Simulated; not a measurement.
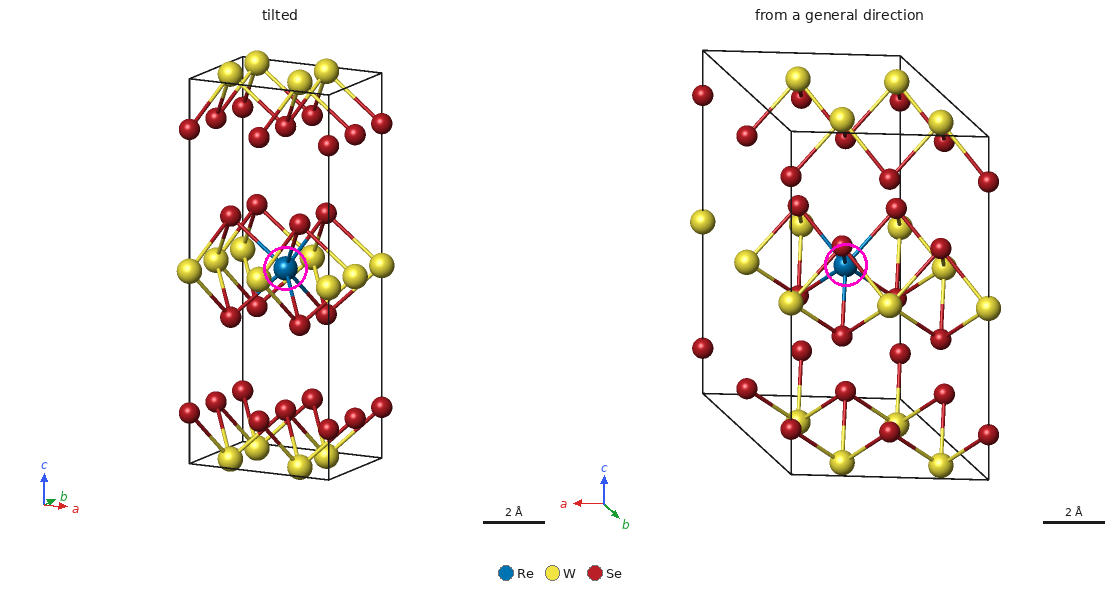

Ball-and-stick representation of a periodic structure, projected slightly off an axis and from a general direction. The parallelepiped is the supercell. The host is WSe2, in a cell of 24 sites, and the cell carries a charge of +1. A ring marks the defect's site.

Q: What defect is present?

A: Rhenium on a tungsten site (a substitutional impurity). It is bonded to six Se in a trigonal prismatic arrangement at about 2.5 Å. Some metal-metal contacts may not be counted.

Computational set-up: unnamed code, DFT PBE+D3(BJ), scalar-relativistic, plane waves, PAW, E_cut = 420 eV, a 3×3×2 k-point grid, Gaussian smearing of 0.01 eV, collinear spins.

Q: Does the defect carry a magnetic moment?

A: No net moment in this solution.

The atoms were relaxed in the host's cell with DFT PBE+D3(BJ), scalar-relativistic, plane waves, PAW.

Timing: the PBE+D3(BJ) relaxation behind this (24 atoms in its input) took 2.8 min of wall time on 4 threads of Intel Xeon 6975P-C (Granite Rapids), with a peak memory of 3.1 GiB. The machine was shared, and the program was a development build.
